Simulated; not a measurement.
# Calculations on ZrOs

### Relaxation

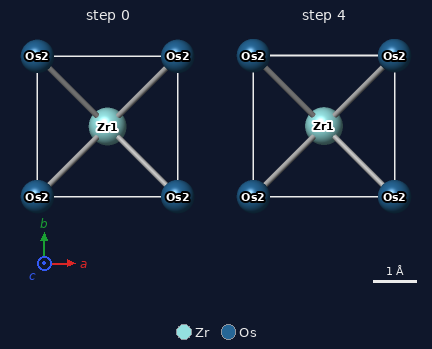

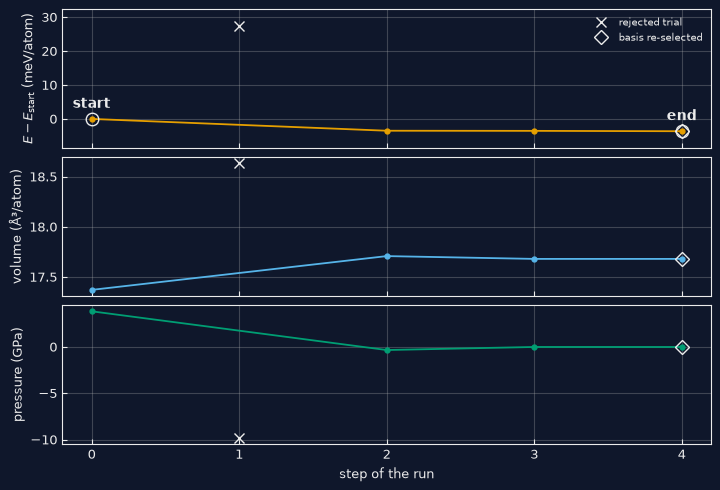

First and last geometry of a relaxation of crystalline ZrOs (set up in Pm-3m), with the history of the run. Style: ball-and-stick. Shown: the cell of the calculation, along the c axis.

Method: DFT PBE, scalar-relativistic, plane waves, PAW.

The input:
```yaml
crystal:
  lattice:
    - [3.263, 0.0, 0.0]
    - [0.0, 3.263, 0.0]
    - [0.0, 0.0, 3.263]
  atoms:
    - { symbol: Zr, position: [0.5, 0.5, 0.5] }
    - { symbol: Os, position: [0.0, 0.0, 0.0] }
basis:
  ecutwfc: 420
kpoints:
  mp_grid: { grid: [14, 14, 14] }
hamiltonian:
  xc: pbe
scf:
  occupations: { method: gaussian, width: 0.1 }
output:
  forces: true
  stress: true
  eigenvalues: true
relax:
  adjacent_minimum: "off"
  f_tol: 0.005
  max_steps: 80
  cell: { stress_tol: 0.05 }
```

What do the curves and the structures tell?

Answer. It converged. The energy falls by 3.6 meV per atom in 2 accepted moves (4 points after the start). All forces vanish by symmetry, so only the cell relaxes. Pressure: 3.83 GPa at the start and −0.01 GPa at the end. The line search rejected the trial step at point 1 of the run, counted from 0. At 1 point the geometry stayed and the basis and grid were re-selected for the new cell (energy shift of 0.1 meV per atom at most each time). The atoms keep their places relative to the cell (all moves are under 0.005 Å). The volume changes by +1.8 %, with a = b = c 3.263 → 3.282 Å (+0.6 %). Some distances before and after: Zr1–Zr1 3.263 → 3.282 Å, Zr1–Os2 2.826 → 2.842 Å. The space group stays Pm-3m (No. 221).

```
step  E − E(0), meV/atom  pressure, GPa  volume, Å³/atom                      note
   0                0.00           3.83           17.371                          
   1               27.50          -9.83           18.634                  rejected
   2               -3.48          -0.34           17.708                          
   3               -3.52          -0.01           17.680                          
   4               -3.62          -0.01           17.680  same geometry, new basis
```

### Relaxation

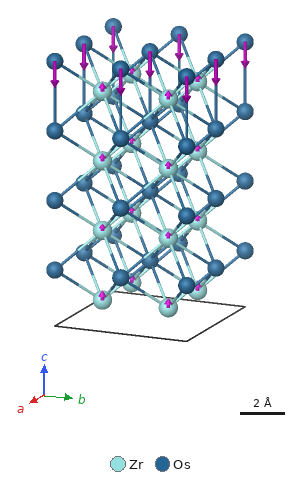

This is a relaxation of a slab of composition ZrOs (cut from the Pm-3m phase). The starting structure is drawn; purple arrows show the displacements, 5 times their true length.

The picture is a ball-and-stick view of the 2 × 2 repeat of the cell, outlined in the plane, without the vacuum, seen slightly off an axis.

Case: (1 0 0) slab, atoms relaxed. The slab is the (1 0 0) face of ZrOs.

Theory: DFT PBE, scalar-relativistic, plane waves, PAW.

Input file:
```yaml
crystal:
  lattice:
    - [3.2822303335, 0.0, 0.0]
    - [0.0, 3.2822303335, 0.0]
    - [0.0, 0.0, 26.4878061672]
  atoms:
    - { symbol: Zr, position: [0.5, 0.5, 0.2831491575] }
    - { symbol: Os, position: [0.0, 0.0, 0.3451065411] }
    - { symbol: Zr, position: [0.5, 0.5, 0.4070639246] }
    - { symbol: Os, position: [0.0, 0.0, 0.4690213082] }
    - { symbol: Zr, position: [0.5, 0.5, 0.5309786918] }
    - { symbol: Os, position: [0.0, 0.0, 0.5929360754] }
    - { symbol: Zr, position: [0.5, 0.5, 0.6548934589] }
    - { symbol: Os, position: [0.0, 0.0, 0.7168508425] }
basis:
  ecutwfc: 420
kpoints:
  mp_grid: { grid: [11, 11, 1] }
hamiltonian:
  xc: pbe
scf:
  occupations: { method: gaussian, width: 0.1 }
output:
  forces: true
  eigenvalues: true
relax:
  adjacent_minimum: "off"
  f_tol: 0.02
  max_steps: 60
efield:
  axis: 3
  dipole_correction: true
```

Question: Which element moves most?

Answer: Osmium: up to 0.26 Å, against 0.09 Å for zirconium.

Question: What did the optimiser do to the structure, and how much energy did it gain?

Answer: The energy falls by 0.518 eV per cell of the calculation in 5 geometry steps. The largest force component goes from 2.5 to 0.0042 eV/Å. The largest move relative to the layer's centre is that of Os8, 0.26 Å along the normal (−c). By element the largest moves are Os 0.26 Å, Zr 0.09 Å. The cell doesn't change. Some distances before and after: Os6–Os8 3.282 → 3.065 Å, Zr7–Os8 2.842 → 2.660 Å, Os6–Zr7 2.842 → 2.916 Å, Zr1–Os2 2.842 → 2.772 Å. Bond angles that change, for instance: Zr7–Os8–Zr7 109.5° → 121.5°, Zr7–Os8–Zr7 70.5° → 76.2°, Os2–Zr1–Os2 109.5° → 113.7°.

### A change

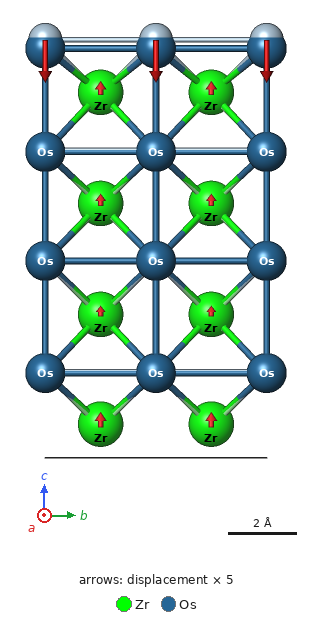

A (1 0 0) slab of ZrOs as cut from the relaxed bulk, drawn pale, and a changed version of it, drawn solid. The red arrows show how the atoms are displaced, magnified 5 times. Style: ball-and-stick. Shown: the 2 × 2 repeat of the cell, outlined in the plane, without the vacuum, along the a axis.

All numbers below come from DFT PBE, scalar-relativistic, plane waves, PAW. Settings: plane-wave cutoff 420 eV; occupations gaussian; smearing width 0.1 eV; no spin polarisation. The k-mesh is chosen for each cell (11×11×11, 11×11×1).

### What was done to the structure, and with what result?

The atoms of the slab are relaxed at the bulk's in-plane cell. The surface energy (mean of the two faces) falls from 3.33 to 2.95 J/m². The top spacing, between the Os and Zr planes, goes from 1.64 to 1.30 Å (−20.8 %), the bottom one (Zr to Os) from 1.64 to 1.52 Å (−7.6 %). The cell stays as it was. The atom that moves furthest relative to the layer's centre is an Os atom (0.26 Å along the normal (−c)). By element the largest moves are Os 0.26 Å, Zr 0.09 Å. Some distances before and after: Os–Os 3.282 → 3.065 to 3.325 Å, Os–Zr 2.842 → 2.660 to 2.916 Å.

Wall-clock times, where recorded: PBE cell relaxation (2 atoms), 21 s; PBE single point (2 runs, 2 to 8 atoms), 0.97 to 44 s each; PBE relaxation (8 atoms), 4.6 min. They ran on one thread of Arm Neoverse V1 or Intel Xeon 6975P-C (Granite Rapids), where recorded. The times give a sense of scale, and aren't a controlled comparison. Some hosts were shared, and the program was a development build.
